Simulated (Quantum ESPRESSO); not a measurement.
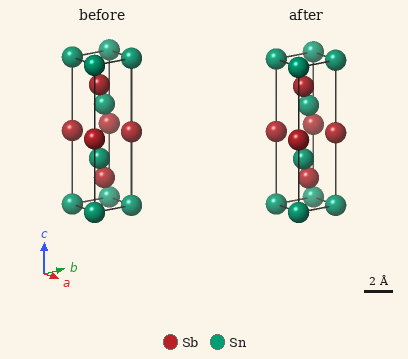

The structure of solid SnSb (set up in R-3m) before (left) and after (right) a relaxation, at one scale.

Style: spheres-only. Shown: the conventional cell (3 times the calculation's cell), slightly off an axis. Lengths and directions refer to the drawn axes.

The run lets cell and atoms move.

The calculation used Kohn-Sham DFT of a periodic cell, PBE with D3(BJ), PseudoDojo 0.4.1 SR PBE standard in Quantum ESPRESSO.

Input
```
&CONTROL
  calculation = 'vc-relax'
  prefix = 'pwscf'
  outdir = './tmp'
  pseudo_dir = './pseudo'
  tprnfor = .true.
  tstress = .true.
  disk_io = 'low'
  nstep = 40
  forc_conv_thr = 0.0004
  etot_conv_thr = 1d-05
/
&SYSTEM
  ibrav = 0
  nat = 2
  ntyp = 2
  ecutwfc = 80
  nbnd = 22
  occupations = 'smearing'
  smearing = 'fd'
  degauss = 0.00367493
  vdw_corr = 'grimme-d3'
  dftd3_version = 4
/
&ELECTRONS
  conv_thr = 4d-10
  electron_maxstep = 120
  mixing_beta = 0.5
/
&IONS
  ion_dynamics = 'bfgs'
/
&CELL
  cell_dynamics = 'bfgs'
  press = 0
  press_conv_thr = 0.3
/
ATOMIC_SPECIES
Sb   121.7600 Sb.upf
Sn   118.7100 Sn.upf
CELL_PARAMETERS angstrom
   2.1534146819    1.2432745463    3.5737473948
  -2.1534146819    1.2432745463    3.5737473948
   0.0000000000   -2.4865490925    3.5737473948
ATOMIC_POSITIONS angstrom
Sb     0.0000000000    0.0000000001    5.3606210922
Sn     0.0000000000    0.0000000000    0.0000000000
K_POINTS automatic
8 8 8 0 0 0
```

Command:
```bash
OMP_NUM_THREADS=1 pw.x -in pw.in > pw.out
```

Summarise the run.

The energy falls by 2.3 meV per cell of the calculation in 7 geometry steps. All forces vanish by symmetry, so only the cell relaxes. Pressure: −0.47 GPa at the start and 0.02 GPa at the end. No atom moves by more than 0.005 Å relative to the cell. Cell: a = b 4.307 → 4.317 Å (+0.2 %), c 10.721 → 10.577 Å (−1.3 %). Volume −0.9 %. Near-neighbour distances that change, for instance: Sb–Sn 3.062 → 3.053 Å. The space group (tolerance 0.01 Å) goes from R-3m (No. 166) to Fm-3m (No. 225). The run took 12 min on 1 thread of Arm Neoverse V1, on a shared host, peak memory 0.17 GiB.

Quantum ESPRESSO was version 7.5.
